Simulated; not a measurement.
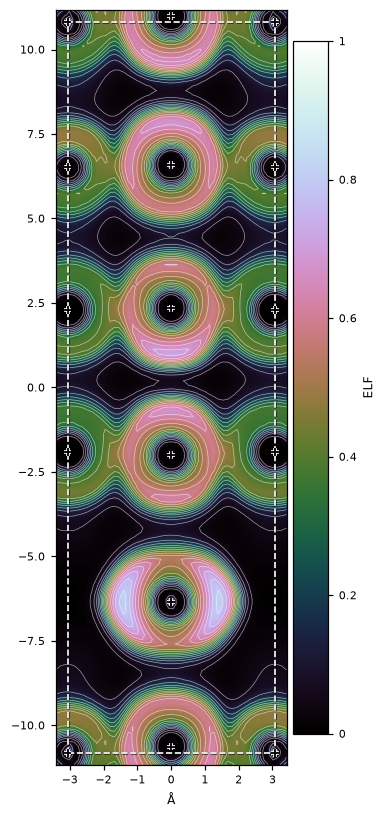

The electron localisation function on a plane through atoms (crosses mark nuclei in the plane).

Computed with Kohn-Sham DFT of a periodic cell, LDA, built-in PAW.

Candidates:
A. Ge₂Sb₂Te₅, a = 13.68 Å, b = 6.13 Å, c = 9.67 Å, α = 90.00°, β = 134.93°, γ = 90.00°. Space group Cm; a structure from a database of computed crystals, not necessarily the ambient phase; computed pressure about −3 GPa in this cell.
B. FeO, a = 3.25 Å, b = 3.25 Å, c = 4.22 Å, α = 90.00°, β = 90.00°, γ = 90.00°. Space group I4/mmm; a structure from a database of computed crystals, not necessarily the ambient phase; computed pressure about −27 GPa in this cell; spin-polarised.

Which candidate gave the map?

Answer. Candidate A: Ge₂Sb₂Te₅ on the (101) plane of the conventional cell, which holds Te, Sb and Ge.

Wall times: LDA single point (2 atoms), 6.3 s on 2 threads of Arm Neoverse V2; LDA band structure (9 atoms), 2.3 min on 4 threads of Arm Neoverse V1. The times give a sense of scale, and aren't a controlled comparison. The hosts were shared, and the program was a development build.
